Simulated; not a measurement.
# Run report: BaTiO3, band-structure calculation (part 1 of 2)

BaTiO3 (P4mm, 10 atoms in the cell), computed with DFT with PBEsol, PAW plane waves, Ueff = 6.8 eV on Ti d, spin-polarised.

The structure derives from an entry of the Crystallography Open Database. Figures and captions count atoms from 1; the log counts them from 0 in places.

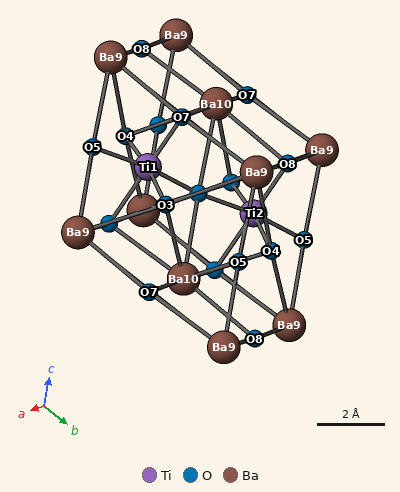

The structure (ball-and-stick view of the reduced cell, seen slightly off an axis; atoms are numbered from 1 in the order of the input).

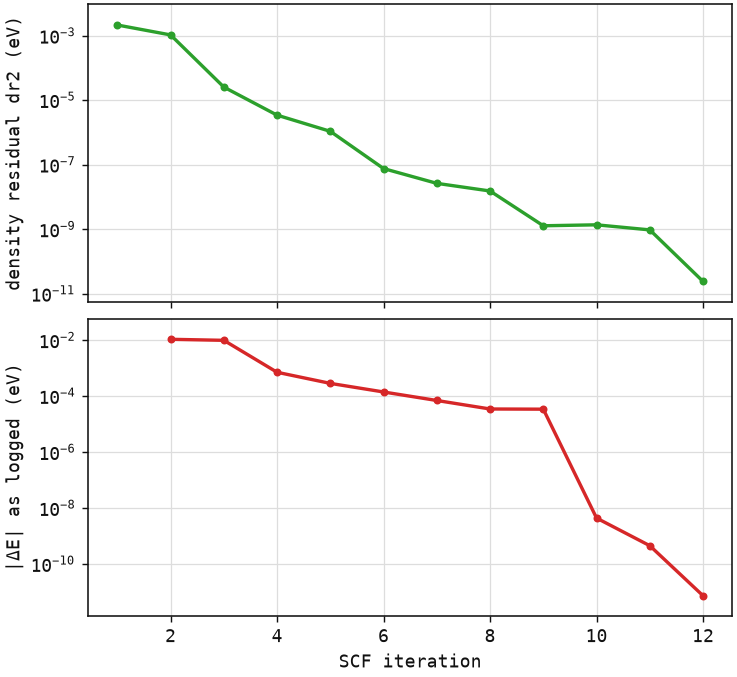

Convergence of the self-consistent field: density residual dr2 and size of the energy change against the SCF iteration. The residual falls almost steadily, with no more than small rises.

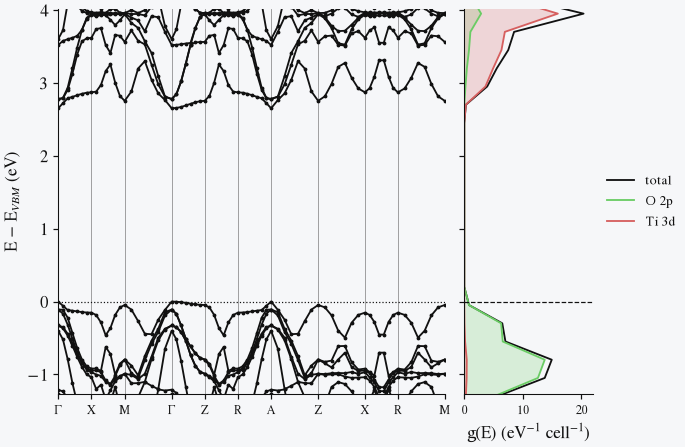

Band structure along Γ–X–M–Γ–Z–R–A–Z–X–R–M and density of states (projected on Löwdin-orthogonalised atomic shells), with energies from the valence-band top. There is a gap of 2.65 eV on this path, direct, at Γ.

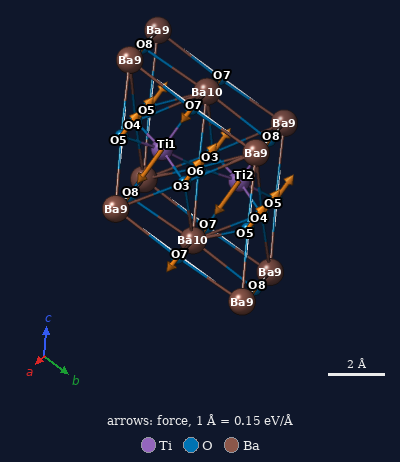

Forces on the atoms as orange arrows (ball-and-stick view of the reduced cell, seen slightly off an axis; atoms are numbered from 1 in the order of the input); the smallest are left out. The largest act on Ti1, Ti2 (0.24 eV/Å); O3, O4, O5, O6 (0.18 eV/Å); O7, O8 (0.11 eV/Å). The geometry is not a stationary point of this energy.

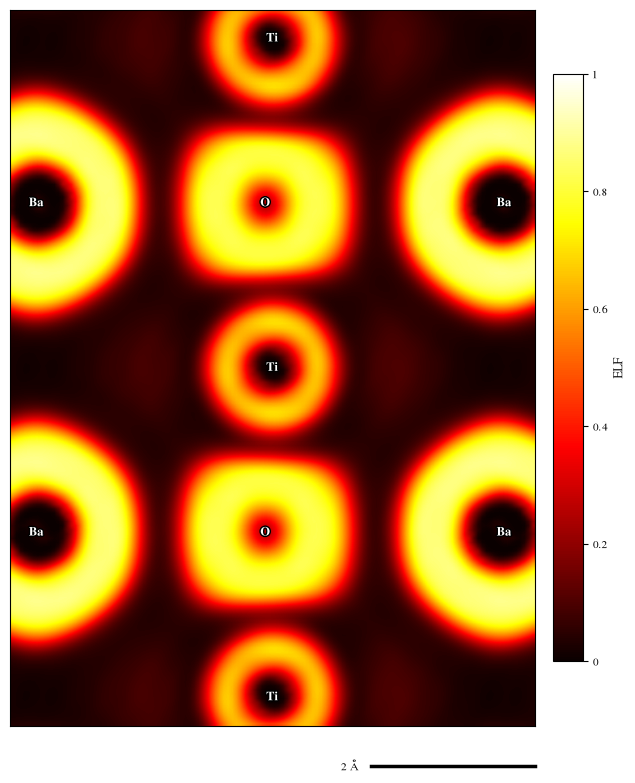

Electron localisation function on the (11̄0) plane of the calculation cell. Atoms in the plane: Ti, O and Ba. Ba–O (2.79 Å): the ELF is about 0.15 at the midpoint (a largely ionic contact). Ti–O (2.01 Å): the ELF is about 0.20 at the midpoint. Ba–O (2.91 Å): the ELF is about 0.10 at the midpoint (a contact without a shared pair). The strong features right at Ti and Ba lie inside the PAW spheres (semicore, d or f shells) and say nothing about bonding. The fields are those of the smooth PAW valence density.

These pictures come from the run below.

### Input
```yaml
crystal:
  lattice:
    - [4.01225916, 4.01225916, 0.0]
    - [0.0, 4.01225916, 4.04593339]
    - [4.01225916, 0.0, 4.04593339]
  atoms:
    - { symbol: Ti, position: [0.245, 0.255, 0.255], spin: 1.0 }
    - { symbol: Ti, position: [0.745, 0.755, 0.755], spin: 1.0 }
    - { symbol: O, position: [0.0105, 0.9895, 0.4895] }
    - { symbol: O, position: [0.5105, 0.4895, 0.9895] }
    - { symbol: O, position: [0.0105, 0.4895, 0.9895] }
    - { symbol: O, position: [0.5105, 0.9895, 0.4895] }
    - { symbol: O, position: [0.011, 0.489, 0.489] }
    - { symbol: O, position: [0.511, 0.989, 0.989] }
    - { symbol: Ba, position: [0.0, 0.0, 0.0] }
    - { symbol: Ba, position: [0.5, 0.5, 0.5] }
kpoints:
  mp_grid: { grid: [5, 5, 5], shift: [0, 0, 0] }
  band_path:
    path:
      - [0.0, 0.0, 0.0]
      - [0.5, 0.5, 0.0]
      - [1.0, 0.5, 0.5]
      - [0.0, 0.0, 0.0]
      - [0.0, 0.5, 0.5]
      - [0.5, 1.0, 0.5]
      - [1.0, 1.0, 1.0]
      - [0.0, 0.5, 0.5]
      - [0.5, 0.5, 0.0]
      - [0.5, 1.0, 0.5]
      - [1.0, 0.5, 0.5]
    npoints: 7
magnetization:
  spin_polarized: true
scf:
  occupations: { method: fermi_dirac }
  lower_state_search: "off"
  max_iter: 200
hamiltonian:
  pseudopotentials: { kind: paw }
  xc: pbesol
  hubbard:
    projectors: all-electron-ortho-atomic
    sites: [{ species: Ti, l: d, u_eff: 6.8 }]
basis:
  ecutwfc: 420
  fft_grid_basis: typed
output:
  forces: true
  stress: true
  eigenvalues: true
  bader: true
  populations: true
  elf: true
  write_potential: true
  volumetric_format: npy
  dos:
    e_range: [-12, 8]
    de: 0.05
    projected: { site_lists: { Ba: [Ba], O: [O], Ti: [Ti] } }
  write_density: true
checkpoint:
  read: saved_state
```

Launched with:
```bash
dft run input.yaml --threads 2 --pin off --max-ram 5120MiB --backend cpu --events-out ev --progress --plain --runs-dir out
```

### Output
```
Warning: checkpoint.read: basis.xc_grid differs: saved 1, current 2 (points along each axis for each point of the dense box; where the key is left out runs that use forces, runs that use the stress, dielectric runs by a finite field, finite-displacement phonons, runs of phonons.displacement_patterns under a GGA or a meta-GGA, phonons by method: dfpt, dielectric runs by the response, runs on support functions, runs on PAW files under a meta-GGA or a hybrid on one, runs at kind: all_electron or under a hybrid on a GGA, runs under a text's formulas of a gradient, and runs on PAW files that evaluate rPW86 or Becke's exchange or LYP's correlation can take a finer level, which can go by the root key accuracy; a number is taken as typed: the saved number, typed, holds this deck to the state's level, where the deck is accepted there); the SCF iterates at this deck's level from the saved density; a trajectory continued from that state goes on on another energy surface; basis.xc_grid: 1, typed and accepted, keeps it on the saved one
Ti: projections on atomic orbitals take those of the free atom [Ne] 3s2 3p6 3d2 4s2, of charge +0.00 (hamiltonian.pseudopotentials.projection_atoms); the dataset's partial waves leave at most 4.1e-7 of an orbital's norm unspanned inside its sphere
O: projections on atomic orbitals take those of the free atom [He] 2s2 2p4, of charge +0.00 (hamiltonian.pseudopotentials.projection_atoms); the dataset's partial waves leave at most 1.9e-8 of an orbital's norm unspanned inside its sphere
Ba: projections on atomic orbitals take those of the free atom [Kr 4d10] 5s2 5p6 6s2, of charge +0.00 (hamiltonian.pseudopotentials.projection_atoms); the dataset's partial waves leave at most 9.7e-6 of an orbital's norm unspanned inside its sphere
Engine: dft, aarch64-unknown-linux-gnu
Pseudopotentials: kind: paw
Pseudopotential: Ti, paw, valence charge 12, recommended cutoff 420 eV (normal), Ti.paw
Pseudopotential: O, paw, valence charge 6, recommended cutoff 420 eV (normal), O.paw
Pseudopotential: Ba, paw, valence charge 10, recommended cutoff 420 eV (normal), Ba.paw
Functional definition: PBEsol
  exchange = pbesol_x
  correlation = pbesol_c
Crystal: 10 atoms, lattice volume = 130.265 Å³
Basis set: ecut = 420 eV, 2629 PW (Γ), exchange–correlation on 80×80×80 points (8 copies of the dense FFT grid, shifted against one another)
Bands: 51, of which v1, the nominal top of the filled ones, is band 40 counted from 1 (39 counted from 0)
Symmetry: 16 space group operations
Space group: P4mm (ITA 99), of the structure as read, at distance tolerance 5.1e-5 Å
Magnetic group: BNS 99.163 (UNI 823), of the structure as read, at distance tolerance 5.1e-5 Å
k-points: 18 of 125 (time reversal used)
Non-local potential: Ti, projectors of the file, l = 0: 3, l = 1: 2, l = 2: 3, l = 3: 1
Non-local potential: O, projectors of the file, l = 0: 2, l = 1: 2, l = 2: 1
Non-local potential: Ba, projectors of the file, l = 0: 3, l = 1: 2, l = 2: 2, l = 3: 2
PAW form: soft (Blöchl's): semilocal exchange-correlation on the pseudo side does not see the compensation charge
PAW frozen core: Ti, regenerated for the run's functional, and the local potential with it (the file was generated under x = pbe(κ = 0.804, μ = 0.2195149727645171), c = pbe(β = 0.06672455060314922))
PAW frozen core: O, regenerated for the run's functional, and the local potential with it (the file was generated under x = pbe(κ = 0.804, μ = 0.2195149727645171), c = pbe(β = 0.06672455060314922))
PAW frozen core: Ba, regenerated for the run's functional, and the local potential with it (the file was generated under x = pbe(κ = 0.804, μ = 0.2195149727645171), c = pbe(β = 0.06672455060314922))
PAW one-centre angular grid: Ti, 590 points (default); XC on 64 Gauss nodes
PAW one-centre angular grid: O, 110 points (default); XC on 64 Gauss nodes
PAW one-centre angular grid: Ba, 194 points (default); XC on 64 Gauss nodes
Initial density: read from a saved state, or passed on in memory by an earlier SCF of this step, an earlier step, the calling program or the single point that the run made first
Starting moments: Σ|m| = 2 μB on 2 of 10 sites; this step starts from the density that it was given
Initial wavefunctions: pseudopotential atomic-orbital guess
Functional: x = pbesol(κ = 0.804, μ = 0.12345679012345678), c = pbesol(β = 0.046)
iter 1 solved again at ethr=2.54e-6 eV; its pass at ethr=3.10e-3 eV (dr2=2.03e-3 eV) is discarded
```

Run time: the run behind this (10 atoms in its input) took 1.8 min (wall time) on 2 threads of Arm Neoverse V1, with a peak memory of 0.98 GiB. The host was shared, so the time is rough. The program was a development build.
